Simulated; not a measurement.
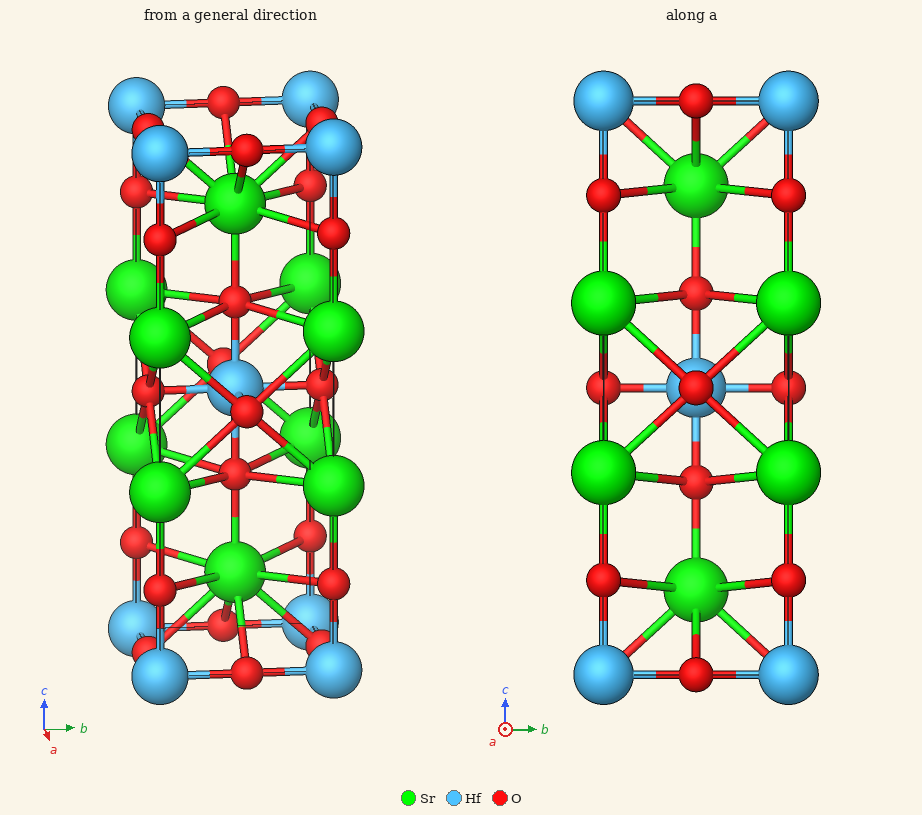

A ball-and-stick rendering, viewed from a general direction and along the a axis. The box is the conventional unit cell; atoms on or close to its faces, edges and corners are drawn wherever they repeat.

A stick is drawn for Hf–O up to 2.63 Å, O–Sr up to 3.28 Å (cut-off distances).

What is the chemical formula?

Answer. Sr$_{2}$HfO$_{4}$. The cell holds 4 Sr, 2 Hf, 8 O, counting shared atoms by their share.

What structure family is shown?

Answer. K₂NiF₄ type.

What is Hf bonded to?

Answer. Six O in an octahedral arrangement.

How far does the bonding extend?

Answer. With all bonds counted the structure is a three-dimensional framework. Leaving out the bonds to Sr, what remains is HfO4 layers parallel to (001).

Its origin is a structure listed in the Materials Project. It is drawn as it came out of a relaxation with DFT, PBE, plane waves, PAW.

Run time: the PBE relaxation behind this (7 atoms in its input) took 15 s of wall time on 4 threads of AMD EPYC 9R45 (Zen 5), with a peak memory of 0.67 GiB. The host was shared with other jobs. The program was a development build.
